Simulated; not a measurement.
# Ti2Ag (I4/mmm): reference runs

Reference runs on Ti2Ag: the cell as given and a disturbed copy, then over a range of volumes.

Program: an electronic-structure code. These are calculated values, not measurements. Logs are shortened: lines on timing, memory, paths and dates and some standing lists are left out, and cuts for length are marked.

**1. The crystal as given**

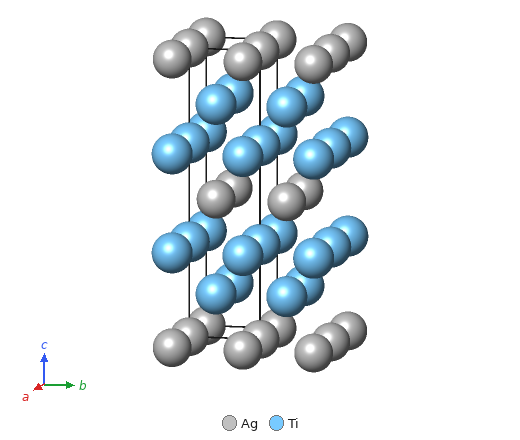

The structure, seen slightly off an axis (silver light grey, titanium blue).

The cell comes from a database or a generator and needn't be the stable form of this composition.

**2. Single point, PBE**

File input.yaml:

```yaml
crystal:
  lattice:
    - [-1.47266412, 1.47266412, 5.91195787]
    - [1.47266412, -1.47266412, 5.91195787]
    - [1.47266412, 1.47266412, -5.91195787]
  atoms:
    - { symbol: Ag, position: [0.0, 0.0, 0.0] }
    - { symbol: Ti, position: [0.67151062, 0.67151062, 0.0] }
    - { symbol: Ti, position: [0.32848938, 0.32848938, 0.0] }
hamiltonian:
  xc: pbe
  pseudopotentials: { kind: paw }
kpoints:
  mp_grid: { grid: [13, 13, 13] }
scf:
  occupations: { method: fermi_dirac, width: 0.05 }
output:
  forces: true
  stress: true
  eigenvalues: true
```

Potentials or basis: built-in PAW.

The run is started by

```
dft run input.yaml --threads 2 --pin off --max-ram 5120MiB --backend cpu --events-out ev --progress --plain --runs-dir out
```

The program printed:

```text
Warning: RAYON_NUM_THREADS=2 ignored (pool sized by the plan → 2); use --threads N
basis.fft_grid_basis auto: the FFT boxes are laid along the combinations [[1, 0, 1], [0, 1, 1], [0, 0, 1]] of the cell's own vectors, 2.945, 2.945 and 6.268 Å long. The dense box has 20×20×45 points. Along the cell's own vectors, as sized, it would have 45×45×45, 5.06 times as many. Of the 16 symmetry operations that the crystal satisfies within crystal.symmetry.tolerance (time reversal apart; of a slab, those that keep its plane) the dense box along the cell's own vectors carries 16, and the one as laid loses 12 of those. basis.fft_grid_basis: typed keeps the cell's own vectors: state it where this run's energies or levels are differenced outside the engine with another run's, or held beside a run that keeps those vectors.
Engine: dft, x86_64-unknown-linux-gnu
Pseudopotentials: kind: paw
Pseudopotential: Ag, paw, valence charge 19, recommended cutoff 420 eV (normal), Ag.paw
Pseudopotential: Ti, paw, valence charge 12, recommended cutoff 420 eV (normal), Ti.paw
Functional definition: PBE
  parameter kappa = 0.804
  parameter beta = 0.06672455060314922
  exchange = pbe_x(kappa = kappa, mu = beta*pi^2/3)
  correlation = pbe_c(beta = beta)
Crystal: 3 atoms, lattice volume = 51.286 Å³
Basis set: ecut = 420 eV, 999 PW (Γ), FFT grids on a1+a3, a2+a3, a3, exchange–correlation on 40×40×90 points (8 copies of the dense FFT grid, shifted against one another)
Bands: 26, of which v1, the nominal top of the filled ones, is band 22 counted from 1 (21 counted from 0)
Symmetry: 16 space group operations
Space group: I4/mmm (ITA 139), of the structure as read, at distance tolerance 3.7e-5 Å
k-points: 196 of 2197
Non-local potential: Ag, projectors of the file, l = 0: 3, l = 1: 2, l = 2: 2, l = 3: 1
Non-local potential: Ti, projectors of the file, l = 0: 3, l = 1: 2, l = 2: 3, l = 3: 1
PAW form: soft (Blöchl's): semilocal exchange-correlation on the pseudo side does not see the compensation charge
PAW one-centre angular grid: Ag, 590 points (default); XC on 64 Gauss nodes
PAW one-centre angular grid: Ti, 590 points (default); XC on 64 Gauss nodes
Initial density: superposition of atomic densities (neutral atoms: chi_scale 0, normalization atom), corrected by the library's trained network
Initial wavefunctions: pseudopotential atomic-orbital guess
Functional: x = pbe(κ = 0.804, μ = 0.2195149727645171), c = pbe(β = 0.06672455060314922)
SCF iter   1: F=—  HF=-12590.091064 eV  |F-HF|=—  |Δ(HF+E_count)|=         —  Δρ=4.98e-3  dr2=9.54e-3  ethr=1.77e-3  ⟨swp⟩=3.0  Hψ=16601  notcnv=0
preconditioner: auto → Kerker (q_TF=auto, 2.649 Å⁻¹)  [metal: Δε(μ)=0.007 eV  Ē_g=4.665 eV  σ=0.050 eV  W_gap=0.04  n_scr=12 (ndim 8)  ℏωp=22.6 eV  f_vac=0.000  D(μ)=1.99/eV (n_scr^D=12)]
SCF iter   2: F=—  HF=-12590.092116 eV  |F-HF|=—  |Δ(HF+E_count)|=   1.05e-3  Δρ=3.05e-3  dr2=4.09e-3  ethr=2.22e-5  ⟨swp⟩=1.0  Hψ=6665  notcnv=0
SCF iter   3: F=—  HF=-12590.092303 eV  |F-HF|=—  |Δ(HF+E_count)|=   1.87e-4  Δρ=3.59e-4  dr2=7.34e-5  ethr=9.51e-6  ⟨swp⟩=2.0  Hψ=6138  notcnv=0
SCF iter   4: F=—  HF=-12590.092340 eV  |F-HF|=—  |Δ(HF+E_count)|=   3.64e-5  Δρ=1.18e-4  dr2=6.32e-6  ethr=1.71e-7  ⟨swp⟩=2.0  Hψ=6694  notcnv=0
SCF iter   5: F=—  HF=-12590.092339 eV  |F-HF|=—  |Δ(HF+E_count)|=   1.02e-6  Δρ=3.70e-5  dr2=9.54e-7  ethr=1.47e-8  ⟨swp⟩=2.1  Hψ=8338  notcnv=0
SCF iter   6: F=-12590.092339 eV  HF=-12590.092339 eV  |F-HF|=5.77e-8  |Δ(HF+E_count)|=   5.51e-8  Δρ=9.90e-6  dr2=8.27e-8  ethr=2.33e-10  ⟨swp⟩=2.8  Hψ=18151  notcnv=0
SCF 1 converged in 6 iterations: F = -12590.092339 eV  dr2 = 8.27e-8
SCF converged after 6 iterations
Free energy (F): -12590.092339 eV
Harris-Foulkes:  -12590.092339 eV  (|F-HF|=5.77e-8)
Internal energy: -12590.075389 eV  (E = F + TS)
E sigma→0 (E₀):  -12590.083864 eV
Entropy (-TS):   -0.016949 eV (-5.650 meV/atom)
Fermi energy:    15.042952 eV
--- Per-component energies (eV) ---
  E_band       = -568.606963
  E_kinetic    = 1071.346836
  E_local      = -4089.218550  (includes V_loc(G=0)·N_el)
  E_nonlocal   = 93.556152
  E_hartree    = 1792.847286
  E_xc         = -380.851610
  E_vxc        = -480.210829  (∫ρ·V_xc dr)
  E_paw        = -5994.919875  (= ΣΔE_a)
  E_vpaw       = -749.778747  (= ΣTr[D̂ρ^β])
  E_aug_tail   = 0.000570  (compensation charges beyond the density's cutoff)
  E_ewald      = -5082.836196
  E_smearing   = -0.016949  (= −TS)
  E_closure    = -0.000000  (closes the sum)
  Σ components = -12590.092339   (vs F -12590.092339, Δ=0.00e0)
--- Forces (eV/Å), atoms counted from 1 ---
  atom   1  Ag    -0.00000000     0.00000000     0.00000000
  atom   2  Ti    -0.00000000    -0.00000000     0.04906595
  atom   3  Ti    -0.00000000    -0.00000000    -0.04906595
  max |Σ_I F_I| component: 1.73e-17 eV/Å
--- Stress (GPa, compression-positive) ---
        1.680388       0.000000       0.000000
        0.000000       1.680388      -0.000000
        0.000000      -0.000000       2.227651
  P = ⅓ Tr σ = 1.8628 GPa (18.628 kbar)
--- Band table (eV; the first three rows and the last of 196) ---
  k-point 0: bands = ["-77.5697", "-41.9504", "-41.8259", "-41.0117", "-40.9904", "-40.9904", "-18.3440", "-18.0752", "-18.0752", "-17.9599", "-17.8803", "-17.8803", "7.9205", "8.9673", "9.1940", "10.4563", "10.4563", "10.9779", "11.8811", "13.4365", "13.5224", "15.3514", "15.8059", "16.2084", "16.2084", "17.2395"]
  k-point 1: bands = ["-77.5692", "-41.9430", "-41.8251", "-41.0114", "-40.9939", "-40.9938", "-18.3386", "-18.1073", "-18.0946", "-17.9373", "-17.9033", "-17.8931", "8.1647", "9.0627", "9.2988", "10.3395", "10.3849", "10.8879", "12.1335", "13.5163", "13.5533", "15.4048", "15.5047", "16.1399", "16.6969", "16.7736"]
  k-point 2: bands = ["-77.5679", "-41.9222", "-41.8231", "-41.0106", "-41.0037", "-41.0035", "-18.3271", "-18.1594", "-18.1484", "-17.9623", "-17.9282", "-17.9111", "8.8474", "9.3451", "9.5607", "10.0889", "10.1994", "10.6563", "12.7595", "13.5213", "13.8470", "15.3563", "15.5424", "16.0116", "16.3518", "16.7980"]
  k-point 195: bands = ["-77.5694", "-41.9494", "-41.8224", "-41.0119", "-40.9941", "-40.9901", "-18.3337", "-18.1073", "-18.0705", "-17.9552", "-17.8968", "-17.8818", "8.5624", "9.0076", "9.5984", "9.8693", "10.4623", "10.5515", "10.9325", "13.6187", "13.8982", "15.2424", "15.9432", "15.9895", "16.7808", "17.1111"]
```

Wall time 4.3 s (2 threads of Intel Xeon at 2.70GHz, shared host); peak memory 0.5 GiB.

What came out:

```yaml
Free_energy: -12590.0923 eV
Pressure: 1.9 GPa
Largest_force: 0.049 eV/Å
Band_gap_on_the_k_mesh: none (metal or under the smearing width)
```

Forces in eV/Å, atoms in the order of the input:
```
Ag   0.000  0.000  0.000
Ti   0.000  0.000  0.049
Ti   0.000  0.000 -0.049
```

Levels at points of the mesh, in eV from the Fermi level:
```
           k point  band 19  band 20  band 21  band 22  band 23  band 24
(0.00, 0.00, 0.00)    -3.16    -1.61    -1.52     0.31     0.76     1.17
```

**3. Single point, PBE (atoms moved at random, drawn with an rms of 0.05 Å)**

input.yaml, as its differences from that of step 2:

```diff
@@ -6,5 +6,5 @@
   atoms:
-    - { symbol: Ag, position: [0.0, 0.0, 0.0] }
-    - { symbol: Ti, position: [0.67151062, 0.67151062, 0.0] }
-    - { symbol: Ti, position: [0.32848938, 0.32848938, 0.0] }
+    - { symbol: Ag, position: [-0.007065, -0.015262, -0.02826] }
+    - { symbol: Ti, position: [0.679315, 0.655971, -0.001916] }
+    - { symbol: Ti, position: [0.331658, 0.319284, -0.00311] }
 hamiltonian:
```

Potentials or basis: built-in PAW.

The run is started by

```
dft run input.yaml --threads 2 --pin off --max-ram 5120MiB --backend cpu --events-out ev --progress --plain --runs-dir out
```

The program printed:

```text
Warning: RAYON_NUM_THREADS=2 ignored (pool sized by the plan → 2); use --threads N
basis.fft_grid_basis auto: the FFT boxes are laid along the combinations [[1, 0, 1], [0, 1, 1], [0, 0, 1]] of the cell's own vectors, 2.945, 2.945 and 6.268 Å long. The dense box has 20×20×45 points. Along the cell's own vectors, as sized, it would have 45×45×45, 5.06 times as many. basis.fft_grid_basis: typed keeps the cell's own vectors: state it where this run's energies or levels are differenced outside the engine with another run's, or held beside a run that keeps those vectors.
Engine: dft, x86_64-unknown-linux-gnu
Pseudopotentials: kind: paw
Pseudopotential: Ag, paw, valence charge 19, recommended cutoff 420 eV (normal), Ag.paw
Pseudopotential: Ti, paw, valence charge 12, recommended cutoff 420 eV (normal), Ti.paw
Functional definition: PBE
  parameter kappa = 0.804
[... 53 lines left out ...]
--- Stress (GPa, compression-positive) ---
        1.822014       0.007222      -0.179587
        0.007222       1.791019       0.004204
       -0.179586       0.004203       2.152867
  P = ⅓ Tr σ = 1.9220 GPa (19.220 kbar)
--- Band table (eV; the first three rows and the last of 1099) ---
  k-point 0: bands = ["-77.5909", "-41.9513", "-41.8312", "-41.0332", "-41.0115", "-41.0103", "-18.3419", "-18.0734", "-18.0734", "-17.9657", "-17.8872", "-17.8863", "7.9111", "8.9411", "9.1730", "10.4299", "10.4312", "10.9538", "11.8853", "13.4681", "13.5235", "15.3264", "15.8584", "16.2224", "16.2277", "17.2600"]
  k-point 1: bands = ["-77.5904", "-41.9441", "-41.8301", "-41.0331", "-41.0150", "-41.0137", "-18.3363", "-18.1056", "-18.0927", "-17.9439", "-17.9099", "-17.8989", "8.1552", "9.0365", "9.2775", "10.3142", "10.3598", "10.8633", "12.1389", "13.5168", "13.5859", "15.3804", "15.5393", "16.1531", "16.7125", "16.7823"]
  k-point 2: bands = ["-77.5890", "-41.9240", "-41.8273", "-41.0331", "-41.0246", "-41.0227", "-18.3240", "-18.1577", "-18.1460", "-17.9686", "-17.9368", "-17.9162", "8.8378", "9.3190", "9.5387", "10.0656", "10.1748", "10.6309", "12.7675", "13.5222", "13.8782", "15.3718", "15.5318", "16.0230", "16.3606", "16.7749"]
  k-point 1098: bands = ["-77.5863", "-41.8741", "-41.8298", "-41.0677", "-41.0298", "-41.0212", "-18.3693", "-18.3624", "-18.0790", "-18.0458", "-17.9749", "-17.9440", "9.3322", "9.5278", "9.8918", "10.0674", "10.2093", "11.7581", "13.2865", "13.8596", "14.2312", "15.1644", "15.4592", "15.9422", "16.0313", "16.2420"]
```

Wall time 40 s (2 threads of Intel Xeon at 2.70GHz, shared host); peak memory 1.3 GiB.

Results:

```
Free energy            : -12590.0746 eV
Pressure               : 1.9 GPa
Largest force          : 0.391 eV/Å
Band gap on the k mesh : none (metal or under the smearing width)
```

Forces on the atoms (eV/Å):
```
Ag   0.074  0.176 -0.302
Ti   0.024 -0.185  0.344
Ti  -0.098  0.009 -0.042
```

**4. Single point, PBE, 16.07 Å³/atom (volume scaled by 0.94)**

File input.yaml:

```yaml
crystal:
  lattice:
    - [-1.4426013148, 1.4426013148, 5.7912718048]
    - [1.4426013148, -1.4426013148, 5.7912718048]
    - [1.4426013148, 1.4426013148, -5.7912718048]
  atoms:
    - { symbol: Ag, position: [0.0, 0.0, 0.0] }
    - { symbol: Ti, position: [0.67151062, 0.67151062, 0.0] }
    - { symbol: Ti, position: [0.32848938, 0.32848938, 0.0] }
hamiltonian:
  xc: pbe
  pseudopotentials: { kind: paw }
kpoints:
  mp_grid: { grid: [13, 13, 13] }
scf:
  occupations: { method: fermi_dirac, width: 0.05 }
output:
  forces: true
  stress: true
  eigenvalues: true
```

The run is started by

```
dft run input.yaml --threads 2 --pin off --max-ram 5120MiB --backend cpu --events-out ev --progress --plain --runs-dir out
```

Run time: 4.3 s. Hardware: 2 threads of Intel Xeon at 2.70GHz, shared host; peak memory 0.5 GiB.

It converged, with:

- Free energy: -12589.9782 eV
- Pressure: 10.5 GPa
- Largest force: 0.074 eV/Å
- Band gap on the k mesh: none (metal or under the smearing width)

**5. Single point, PBE, 16.41 Å³/atom (volume scaled by 0.96)**

input.yaml, as its differences from that of step 4:

```diff
@@ -2,5 +2,5 @@
   lattice:
-    - [-1.4426013148, 1.4426013148, 5.7912718048]
-    - [1.4426013148, -1.4426013148, 5.7912718048]
-    - [1.4426013148, 1.4426013148, -5.7912718048]
+    - [-1.4527608137, 1.4527608137, 5.8320567528]
+    - [1.4527608137, -1.4527608137, 5.8320567528]
+    - [1.4527608137, 1.4527608137, -5.8320567528]
   atoms:
@@ -20 +20,5 @@
   eigenvalues: true
+  write_density: true
+  write_potential: true
+  elf: true
+  volumetric_format: npy
```

The run is started by

```
dft run input.yaml --threads 2 --pin off --max-ram 5120MiB --backend cpu --events-out ev --progress --plain --runs-dir out
```

Wall time 6.7 s (2 threads of Intel Xeon at 2.70GHz, shared host); peak memory 0.52 GiB.

Results (log left out):

* Free energy: -12590.0349 eV
* Pressure: 7.3 GPa
* Largest force: 0.033 eV/Å
* Band gap on the k mesh: none (metal or under the smearing width)

**6. Single point, PBE, 16.75 Å³/atom (volume scaled by 0.98)**

File input.yaml:

```yaml
crystal:
  lattice:
    - [-1.4627801704, 1.4627801704, 5.8722791049]
    - [1.4627801704, -1.4627801704, 5.8722791049]
    - [1.4627801704, 1.4627801704, -5.8722791049]
  atoms:
    - { symbol: Ag, position: [0.0, 0.0, 0.0] }
    - { symbol: Ti, position: [0.67151062, 0.67151062, 0.0] }
    - { symbol: Ti, position: [0.32848938, 0.32848938, 0.0] }
hamiltonian:
  xc: pbe
  pseudopotentials: { kind: paw }
kpoints:
  mp_grid: { grid: [13, 13, 13] }
scf:
  occupations: { method: fermi_dirac, width: 0.05 }
output:
  forces: true
  stress: true
  eigenvalues: true
```

Potentials or basis: built-in PAW.

The run is started by

```
dft run input.yaml --threads 2 --pin off --max-ram 5120MiB --backend cpu --events-out ev --progress --plain --runs-dir out
```

Wall time 4.3 s (2 threads of Intel Xeon at 2.70GHz, shared host); peak memory 0.5 GiB.

It converged, with:

| Property | Result |
| --- | --- |
| Free energy | -12590.0723 eV |
| Pressure | 4.4 GPa |
| Largest force | 0.008 eV/Å |
| Band gap on the k mesh | none (metal or under the smearing width) |

**7. Single point, PBE, 17.10 Å³/atom**

input.yaml, as its differences from that of step 6:

```diff
@@ -2,5 +2,5 @@
   lattice:
-    - [-1.4627801704, 1.4627801704, 5.8722791049]
-    - [1.4627801704, -1.4627801704, 5.8722791049]
-    - [1.4627801704, 1.4627801704, -5.8722791049]
+    - [-1.47266412, 1.47266412, 5.91195787]
+    - [1.47266412, -1.47266412, 5.91195787]
+    - [1.47266412, 1.47266412, -5.91195787]
   atoms:
```

The run is started by

```
dft run input.yaml --threads 2 --pin off --max-ram 5120MiB --backend cpu --events-out ev --progress --plain --runs-dir out
```

Run time: 4.4 s. Hardware: 2 threads of Intel Xeon at 2.70GHz, shared host; peak memory 0.51 GiB.

Results (log left out):

| Quantity | Value |
| --- | --- |
| Free energy | -12590.0923 eV |
| Pressure | 1.9 GPa |
| Largest force | 0.049 eV/Å |
| Band gap on the k mesh | none (metal or under the smearing width) |

**8. Single point, PBE, 17.44 Å³/atom (volume scaled by 1.02)**

input.yaml, as its differences from that of step 7:

```diff
@@ -2,5 +2,5 @@
   lattice:
-    - [-1.47266412, 1.47266412, 5.91195787]
-    - [1.47266412, -1.47266412, 5.91195787]
-    - [1.47266412, 1.47266412, -5.91195787]
+    - [-1.4824171467, 1.4824171467, 5.9511110499]
+    - [1.4824171467, -1.4824171467, 5.9511110499]
+    - [1.4824171467, 1.4824171467, -5.9511110499]
   atoms:
```

The run is started by

```
dft run input.yaml --threads 2 --pin off --max-ram 5120MiB --backend cpu --events-out ev --progress --plain --runs-dir out
```

Wall time 4.3 s (2 threads of Intel Xeon at 2.70GHz, shared host); peak memory 0.51 GiB.

Results (log left out):

* Free energy: -12590.0967 eV
* Pressure: -0.5 GPa
* Largest force: 0.090 eV/Å
* Band gap on the k mesh: none (metal or under the smearing width)

(Part 1 of 2 ends here.)
